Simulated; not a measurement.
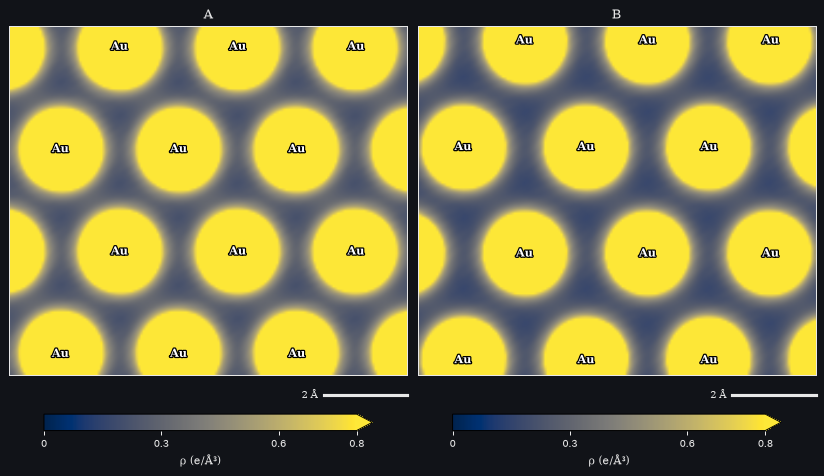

Au. The valence pseudo-density of two cells that differ in size, on the (001) plane of each (indices in the axes of the calculation cell), at one length scale and on one colour scale; one has 16.1 and the other 18.1 Å³ an atom.

Method: DFT, PBE, PAW with the program's default frozen-core files, scalar-relativistic.

The density is the valence pseudo-density of a PAW calculation; it isn't the true density close to the nuclei.

The larger cell:

```
Au
1.0
     0.00000    2.08562    2.08562
     2.08562    0.00000    2.08562
     2.08562    2.08562    0.00000
Au
1
Direct
  0.00000 0.00000 0.00000
```

The smaller cell: a = 2.834 Å, b = 2.834 Å, c = 2.834 Å, α = 60.00°, β = 60.00°, γ = 60.00°.

Which is the denser cell? Describe the effect of the change.

Answer. Panel A is the smaller cell, by 11 % in volume. From the larger cell to the smaller, the shortest Au–Au contact goes from 2.95 to 2.83 Å, and the density at its midpoint from 0.24 to 0.31 e/Å³; the pressure goes from −1.3 to 21 GPa.

Cost: of two timed runs behind this, the shorter took 2.7 s of wall time and the longer 2.9 s, on one thread of Arm Neoverse V2. Launch command: `dft run input.yaml --threads 1 --pin off --max-ram 2048MiB --backend cpu --events-out ev --progress --plain --runs-dir out`. The hosts were shared with other jobs. The program was a development build.
